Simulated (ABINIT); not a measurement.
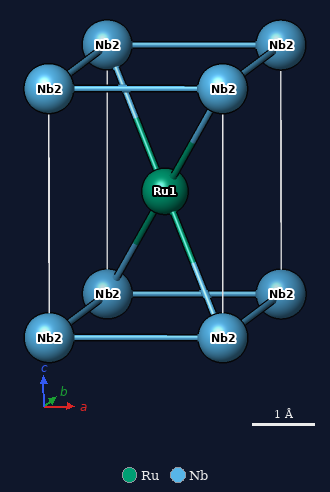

Fig. 1: The input geometry (ball-and-stick view of the cell of the calculation, seen slightly off an axis; atoms are numbered from 1 in the order of the input). An atom can appear more than once, as a periodic image. Near neighbours in the periodic cell (some may lie outside the picture): Ru has 4 Nb at 2.68 Å and 4 Ru at 2.85 Å; Nb has 4 Nb at 2.85 Å and 4 Ru at 2.68 Å.

## Optical-spectrum calculation, with input and output: NbRu (part 1 of 2)

NbRu (2 atoms in the cell), computed with Kohn-Sham DFT of a periodic cell, PBEsol, PseudoDojo NC SR PBEsol v0.4.1 standard, no spin polarisation (ABINIT 10.8.3).

The structure derives from a Materials Project entry.

### The program's output
```
.Version 10.8.3 of ABINIT
 DATASET    1 : space group C2/m (# 12); Bravais mC (1-face-center monocl.)
================================================================================
 Values of the parameters that define the memory need for DATASET  1.
     intxc =       0    ionmov =       0      iscf =       7    lmnmax =       6
     lnmax =       6     mgfft =      48  mpssoang =       3    mqgrid =    3001
     natom =       2  nloc_mem =       1    nspden =       1   nspinor =       1
    nsppol =       1      nsym =       4    n1xccc =    2501    ntypat =       2
    occopt =       6   xclevel =       2
       mpw =        2465          nfft =       43200          nkpt =         429
================================================================================
================================================================================

 DATASET    2 : space group C2/m (# 12); Bravais mC (1-face-center monocl.)
================================================================================
 Values of the parameters that define the memory need for DATASET  2.
     intxc =       0    ionmov =       0      iscf =      -3    lmnmax =       6
     lnmax =       6     mgfft =      48  mpssoang =       3    mqgrid =    3001
     natom =       2  nloc_mem =       1    nspden =       1   nspinor =       1
    nsppol =       1      nsym =       4    n1xccc =    2501    ntypat =       2
    occopt =       6   xclevel =       2
       mpw =        2465          nfft =       43200          nkpt =         429
================================================================================
================================================================================

 DATASET    3 : space group C2/m (# 12); Bravais mC (1-face-center monocl.)
================================================================================
 Values of the parameters that define the memory need for DATASET  3.
     intxc =       0    ionmov =       0      iscf =       7    lmnmax =       6
     lnmax =       6     mgfft =      48  mpssoang =       3    mqgrid =    3001
     natom =       2  nloc_mem =       1    nspden =       1   nspinor =       1
    nsppol =       1      nsym =       4    n1xccc =    2501    ntypat =       2
    occopt =       6   xclevel =       2
       mpw =        2465          nfft =       43200          nkpt =         429
================================================================================
================================================================================

--------------------------------------------------------------------------------
------------- Echo of variables that govern the present computation ------------
--------------------------------------------------------------------------------
 -outvars: echo values of preprocessed input variables --------
            acell      1.0000000000E+00  1.0000000000E+00  1.0000000000E+00 Bohr
              amu      1.01070000E+02  9.29063800E+01
          chkprim           0
      chksymtnons           0
             ecut      3.80000000E+01 Hartree
           getden1          0
           getden2          1
           getden3          0
           getwfk1          0
           getwfk2          0
           getwfk3          2
             iscf1          7
             iscf2         -3
             iscf3          7
                       outvar_i_n : Printing only first  50 k-points.
              ixc     -116133
           jdtset        1    2    3
                       outvar_i_n : Printing only first  50 k-points.
         kptrlatt       14    0    0      0   14    0      0    0    8
          kptrlen      6.40558467E+01
            natom           2
            nband1         19
            nband2         24
            nband3         20
           nbdbuf1          0
           nbdbuf2          4
           nbdbuf3          0
           ndtset           3
            ngfft          30      30      48
             nkpt         429
            nstep1         80
            nstep2        120
            nstep3         80
             nsym           4
           ntypat           2
                       prtocc : prtvol=0, do not print more k-points.
                       prtocc : prtvol=0, do not print more k-points.
                       prtocc : prtvol=0, do not print more k-points.
           occopt           6
        optdriver1          0
        optdriver2          0
        optdriver3          8
           prtden1          1
           prtden2          0
           prtden3          1
        prtebands           0
           prteig           0
           prtevk1          0
           prtevk2          0
           prtevk3          1
            prtwf1          0
            prtwf2          1
            prtwf3          1
            rprim      4.4010460088E+00 -3.0937178818E+00  0.0000000000E+00
                       4.4010460088E+00  3.0937178818E+00  0.0000000000E+00
                      -2.7375648100E-02  0.0000000000E+00  8.0069340348E+00
          spgroup          12
           tolsym      1.00000000E-06
           tolvrs1     1.00000000E-12
           tolvrs2     0.00000000E+00
           tolvrs3     0.00000000E+00
           tolwfr1     0.00000000E+00
           tolwfr2     1.00000000E-12
           tolwfr3     0.00000000E+00
           tsmear      3.67493222E-03 Hartree
            typat      1  2
         wfk_task1          0
         wfk_task2          0
         wfk_task3          7
                       outvars : Printing only first  50 k-points.
           xangst      2.3216899659E+00  5.3244502504E-17  2.1185435088E+00
                       0.0000000000E+00  0.0000000000E+00  0.0000000000E+00
            xcart      4.3873581848E+00  1.0061752744E-16  4.0034670174E+00
                       0.0000000000E+00  0.0000000000E+00  0.0000000000E+00
             xred      5.0000000000E-01  5.0000000000E-01  5.0000000000E-01
                       0.0000000000E+00  0.0000000000E+00  0.0000000000E+00
            znucl       44.00000   41.00000

================================================================================

 chkinp: Checking input parameters for consistency, jdtset=   1.

 chkinp: Checking input parameters for consistency, jdtset=   2.

 chkinp: Checking input parameters for consistency, jdtset=   3.

================================================================================
== DATASET  1 ==================================================================

--- !DatasetInfo
iteration_state: {dtset: 1, }
dimensions: {natom: 2, nkpt: 429, mband: 19, nsppol: 1, nspinor: 1, nspden: 1, mpw: 2465, }
cutoff_energies: {ecut:  38.0, pawecutdg:  -1.0, }
electrons: {nelect:   2.90000000E+01, charge:   0.00000000E+00, occopt:   6.00000000E+00, tsmear:   3.67493222E-03, }
meta: {optdriver: 0, ionmov: 0, optcell: 0, iscf: 7, paral_kgb: 0, }
...

 Real(R)+Recip(G) space primitive vectors, cartesian coordinates (Bohr,Bohr^-1):
 R(1)=  4.4010460 -3.0937179  0.0000000  G(1)=  0.1136094 -0.1616178  0.0003884
 R(2)=  4.4010460  3.0937179  0.0000000  G(2)=  0.1136094  0.1616178  0.0003884
 R(3)= -0.0273756  0.0000000  8.0069340  G(3)=  0.0000000  0.0000000  0.1248917
 Unit cell volume ucvol=  2.1803834E+02 bohr^3
 Angles (23,13,12)=  9.01602593E+01  9.01602593E+01  7.02106471E+01 degrees

 getcut: wavevector=  0.0000  0.0000  0.0000  ngfft=  30  30  48
         ecut(hartree)=     38.000   => boxcut(ratio)=   2.00965

--- Pseudopotential description ------------------------------------------------
- pspini: atom type   1  psp file is ./Ru.upf
  44.00000  16.00000  180301                  znucl, zion, pspdat
12 -116133 2 -1 1584                          pspcod,pspxc,lmax,lloc,mmax
     nproj     2     2     2

- pspini: atom type   2  psp file is ./Nb.upf
  41.00000  13.00000  180301                  znucl, zion, pspdat
12 -116133 2 -1 1660                          pspcod,pspxc,lmax,lloc,mmax
     nproj     2     2     2

   1.04143137E+03                                ecore*ucvol(ha*bohr**3)
--------------------------------------------------------------------------------

================================================================================

--- !BeginCycle
iteration_state: {dtset: 1, }
solver: {iscf: 7, nstep: 80, nline: 4, wfoptalg: 0, }
tolerances: {tolvrs: 1.00E-12, }
...

     iter   Etot(hartree)      deltaE(h)  residm     vres2
 ETOT  1  -163.11899477213    -1.631E+02 3.085E-01 2.939E+02
 ETOT  2  -162.35819845700     7.608E-01 1.404E-01 5.671E+03
 ETOT  3  -163.27325768974    -9.151E-01 4.200E-02 2.149E+01
 ETOT  4  -163.27776647085    -4.509E-03 1.808E-02 2.513E+00
 ETOT  5  -163.27810956859    -3.431E-04 5.397E-03 8.735E-03
 ETOT  6  -163.27811186425    -2.296E-06 2.609E-03 9.549E-04
 ETOT  7  -163.27811210754    -2.433E-07 1.677E-03 1.683E-04
 ETOT  8  -163.27811213888    -3.134E-08 1.780E-03 7.263E-07
 ETOT  9  -163.27811213978    -8.929E-10 1.682E-03 7.400E-09
 ETOT 10  -163.27811213990    -1.217E-10 1.308E-03 1.037E-09
 ETOT 11  -163.27811213992    -2.063E-11 1.063E-03 3.421E-11
 ETOT 12  -163.27811213992    -3.467E-12 6.775E-04 2.948E-12
 ETOT 13  -163.27811213992     1.705E-12 5.089E-04 1.249E-12
 ETOT 14  -163.27811213992     2.842E-13 2.945E-04 5.212E-14

 At SCF step   14       vres2   =  5.21E-14 < tolvrs=  1.00E-12 =>converged.

 Cartesian components of stress tensor (hartree/bohr^3)
  sigma(1 1)=  3.64172714E-04  sigma(3 2)=  0.00000000E+00
  sigma(2 2)=  3.32182534E-04  sigma(3 1)= -7.61604742E-06
  sigma(3 3)=  3.77653599E-04  sigma(2 1)=  0.00000000E+00

--- !ResultsGS
iteration_state: {dtset: 1, }
comment   : Summary of ground state results
lattice_vectors:
- [  4.4010460,  -3.0937179,   0.0000000, ]
- [  4.4010460,   3.0937179,   0.0000000, ]
- [ -0.0273756,   0.0000000,   8.0069340, ]
lattice_lengths: [   5.37962,    5.37962,    8.00698, ]
lattice_angles: [ 90.160,  90.160,  70.211, ] # degrees, (23, 13, 12)
lattice_volume:   2.1803834E+02
convergence: {deltae:  2.842E-13, res2:  5.212E-14, residm:  2.945E-04, diffor: null, }
etotal    :  -1.63278112E+02
entropy   :   0.00000000E+00
fermie    :   5.71418872E-01
cartesian_stress_tensor: # hartree/bohr^3
- [  3.64172714E-04,   0.00000000E+00,  -7.61604742E-06, ]
- [  0.00000000E+00,   3.32182534E-04,   0.00000000E+00, ]
- [ -7.61604742E-06,   0.00000000E+00,   3.77653599E-04, ]
pressure_GPa:  -1.0533E+01
xred      :
- [  5.0000E-01,   5.0000E-01,   5.0000E-01, Ru]
- [  0.0000E+00,   0.0000E+00,   0.0000E+00, Nb]
cartesian_forces: # hartree/bohr
- [ -0.00000000E+00,  -0.00000000E+00,  -0.00000000E+00, ]
- [ -0.00000000E+00,  -0.00000000E+00,  -0.00000000E+00, ]
force_length_stats: {min:   0.00000000E+00, max:   0.00000000E+00, mean:   0.00000000E+00, }
...

 Integrated electronic density in atomic spheres:
 ------------------------------------------------
 Atom  Sphere_radius  Integrated_density
    1        2.00000         12.86276563
    2        2.00000          9.40768743
================================================================================

 ----iterations are completed or convergence reached----

 Mean square residual over all n,k,spin=   19.257E-08; max=  29.446E-05
 reduced coordinates (array xred) for    2 atoms
       0.500000000000      0.500000000000      0.500000000000
       0.000000000000      0.000000000000      0.000000000000
 rms dE/dt=  0.0000E+00; max dE/dt=  0.0000E+00; dE/dt below (all hartree)
    1       0.000000000000      0.000000000000      0.000000000000
    2       0.000000000000      0.000000000000      0.000000000000
```

The ABINIT run behind this (2 atoms in its input) needed 3.5 min of wall time on 4 MPI ranks of Intel Xeon 6975P-C (Granite Rapids). The host was shared with other jobs.
